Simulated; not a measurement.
## ZrCo$_{3}$B$_{2}$: an electron-density study

Space group P6/mmm; spin-polarised.

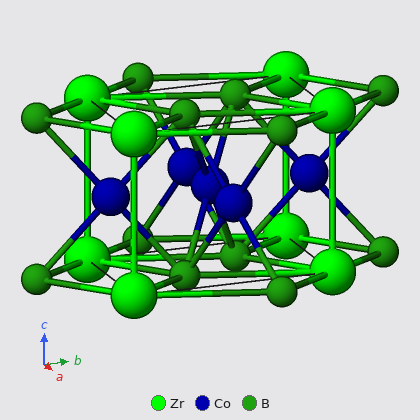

The conventional cell.

```
Zr Co B
1.0
     4.86300    0.00000    0.00000
    -2.43150    4.21148    0.00000
     0.00000    0.00000    3.04300
Zr Co B
1 3 2
Direct
  0.00000 0.00000 0.00000
  0.50000 0.00000 0.50000
  0.50000 0.50000 0.50000
  0.00000 0.50000 0.50000
  0.33333 0.66667 0.00000
  0.66667 0.33333 0.00000
```

All numbers below come from DFT PBE, scalar-relativistic, plane waves, PAW.

Core electrons are frozen (PAW), so the maps are meaningful between the atoms, not at the nuclei.

### 1. Bonding charge

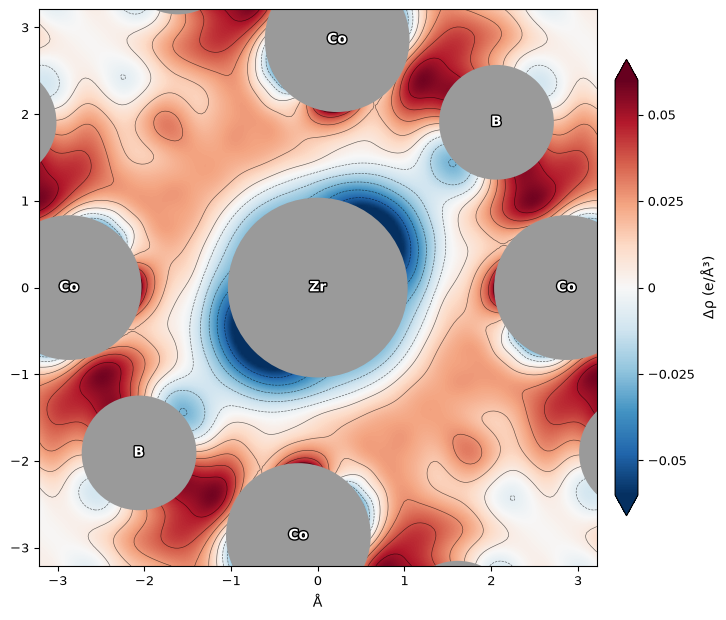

*Bonding charge density, ρ(crystal) − Σ ρ(neutral atoms): a map on the (111) plane of the conventional cell, with grey discs over the atomic cores. Cores are masked to 1.0 Å (Zr), 0.8 Å (Co) and 0.7 Å (B).*

Question: Describe the bonding charge.

Answer: B–Co (2.07 Å): Δρ is +0.06 e/Å³ at the midpoint (close to a masked core, so read it with care).
- Co–Co (2.43 Å): Δρ is +0.02 e/Å³ at the midpoint (this contact isn't in the plane drawn).
- B–Zr (2.81 Å): Δρ is −0.03 e/Å³ at the midpoint, so little or no bond charge builds up halfway.
- Co–Zr (2.87 Å): Δρ is about zero at the midpoint.
- Over the whole cell, outside the masked cores, the largest gain lies at the edge of the masked core of B, and the largest loss lies at the edge of the masked core of Zr.
- The rearranged charge, half the integral of |Δρ|, is about 0.14 e an atom.
- Bader charges: Zr +1.62, Co −0.25 and B −0.43 e. Among metals such charges hang on how the charge between the atoms is shared out.

### 2. States by energy

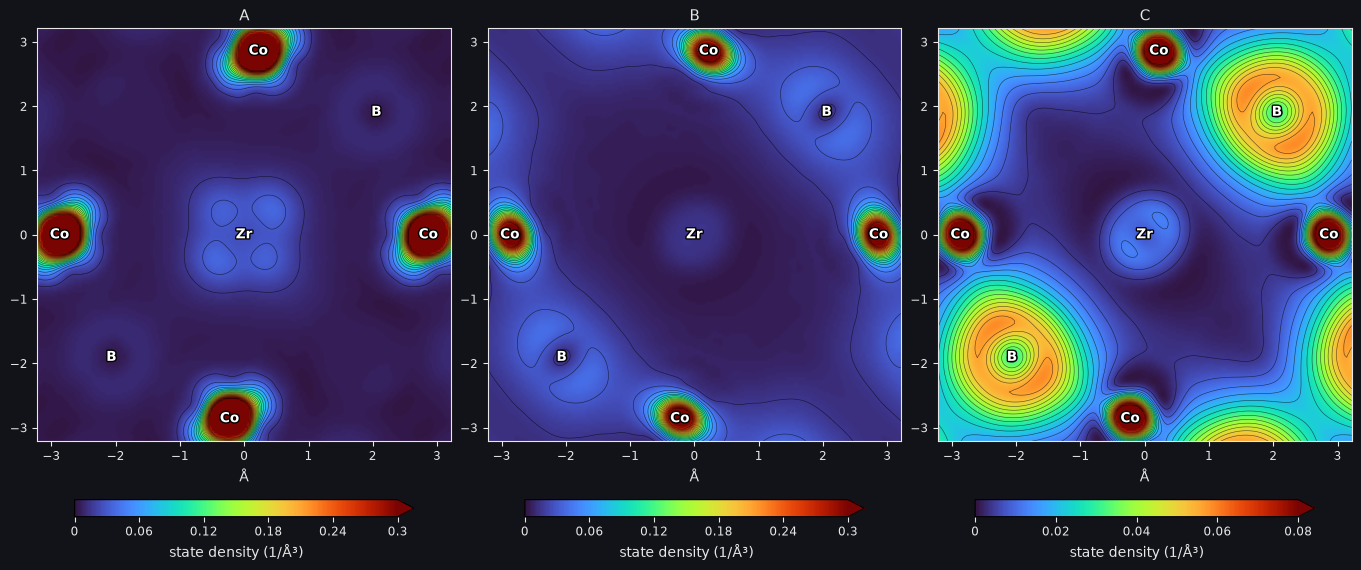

ZrCo$_{3}$B$_{2}$: densities of the states in three energy windows, on the (111) plane of the conventional cell.

Question: The windows, about the Fermi level, are −11.3 to −7.5 eV, −7.5 to −3.8 eV and 0.0 to +1.2 eV. Which panel shows which?

Answer: Panel A: 0.0 to +1.2 eV, the empty states just over the Fermi level, mainly Co 3d (55 %), Zr 4d (25 %) and B 2p (10 %).
Panel B: −7.5 to −3.8 eV, the middle third of the occupied valence band, mainly Co 3d (45 %), B 2p (30 %) and B 2s (10 %).
Panel C: −11.3 to −7.5 eV, the lower third of the occupied valence band, mainly B 2s (45 %), Co 4s (25 %) and Co 3d (10 %).
The characters are Löwdin shares on a minimal set of atomic orbitals. At the bottom of an sp band the diffuse p orbitals of such a set take a share of s-like charge between the atoms, so the p share there is overstated.

### 3. Change of volume

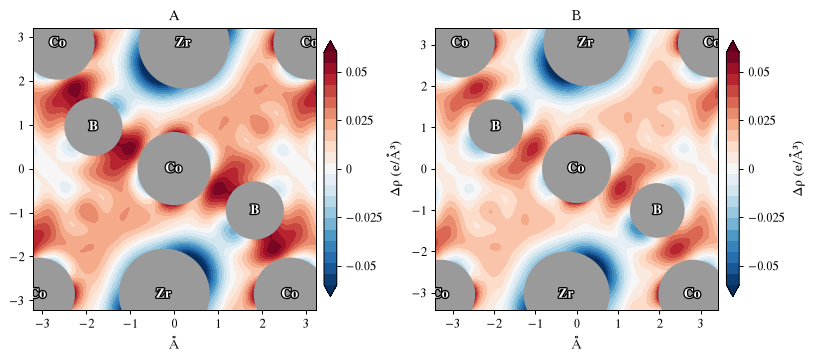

ZrCo$_{3}$B$_{2}$: deformation density on the (111) plane of the conventional cell at two volumes, with the same fractional coordinates and one colour scale. Grey discs cover the cores.

Question: How do the two volumes compare, and how does the bonding charge respond?

Answer: B is the larger cell: B has 120 % of the volume of A. From A to B, B–Zr goes from 2.81 to 2.98 Å, and Δρ at its midpoint from −0.03 to −0.02 e/Å³. The pressure is −1 GPa in A and −31 GPa in B. The rearranged charge is 0.14 e an atom in A and 0.13 e in B.

### 4. Putting it together

The two pressures give a mean stiffness −ΔP/Δln V of about 163 GPa over this range, with the atoms held at their fractional positions.

Timing: 3 timed runs behind this (inputs of 6 atoms) needed 83 to 95 s of wall time each, on 2 threads of Arm Neoverse N1. Launch command: `dft run input.yaml --threads 2 --pin off --max-ram 4096MiB --backend cpu --events-out ev --progress --plain --runs-dir out`. The hosts were shared with other jobs. The program was a development build.
